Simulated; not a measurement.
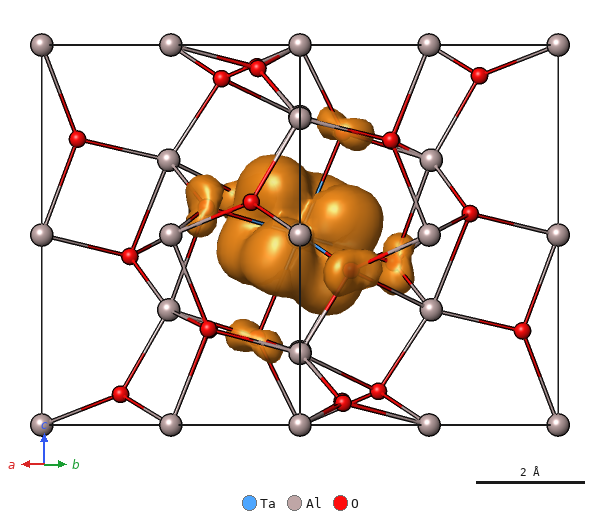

Figure. Ta on an aluminium site in Al2O3 (40-site supercell, relaxed). Density of the Kohn–Sham states between −0.41 and −0.27 eV from the Fermi level (set midway between the highest filled and lowest empty level), scaled to one electron: orange surface at 0.02 1/Å³, in the supercell (defect at the centre) seen along [110].

Host space group R-3; k mesh 3×3×3, Gaussian smearing of 0.05 eV; spin-polarised. The host cell comes from a database of computed structures, not from a measurement. Periodic copies of the defect are only 7.1 Å apart, so its states may overlap. The defect started at one place with small seeded moments; other sites and spin states weren't tried.

All numbers below come from DFT PBE, scalar-relativistic, plane waves, PAW.

In a PAW calculation such maps are meaningful between the atoms, not at the nuclei.

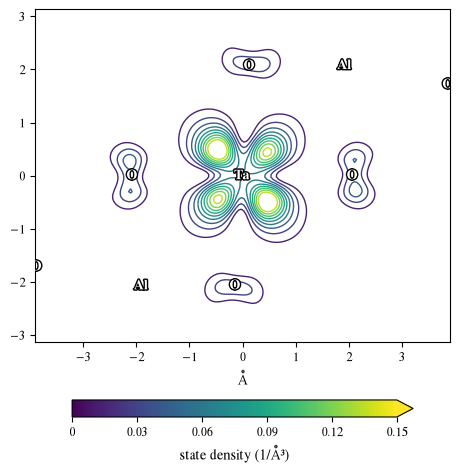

The same field as a map on a plane through the defect site (centre) and two of its neighbours; periodic copies of the defect may show near the edges.

Question: Is this a localised defect state, and where does it sit?

Answer: The summed density of these states is localised: about 95 % of it stands above the even share that like atoms far from the site hold, and about 95 % lies on the seven atoms within 2.1 Å of the site, out of 40. The largest shares are on the Ta atom at the site (55 %) and six O atoms 2.1 Å from the site (40 % together).
- Shares are sums over atomic cells sized by the Bader volumes.
- Projected on a minimal set of atomic orbitals, a measure other than the cells, its character is Ta 5d (80 %) and O 2p (15 %).
- The window holds 2 spin-orbitals, filled, all of one spin.
- The perfect supercell's gap on this k mesh is 6.1 eV (semilocal functionals narrow gaps, and a coarse mesh can miss the band edges).

Run times: 52 s (state densities), 5.2 s (perfect supercell) and 3.1 min (neutral defect), on 4 threads of Arm Neoverse V2 (shared host).
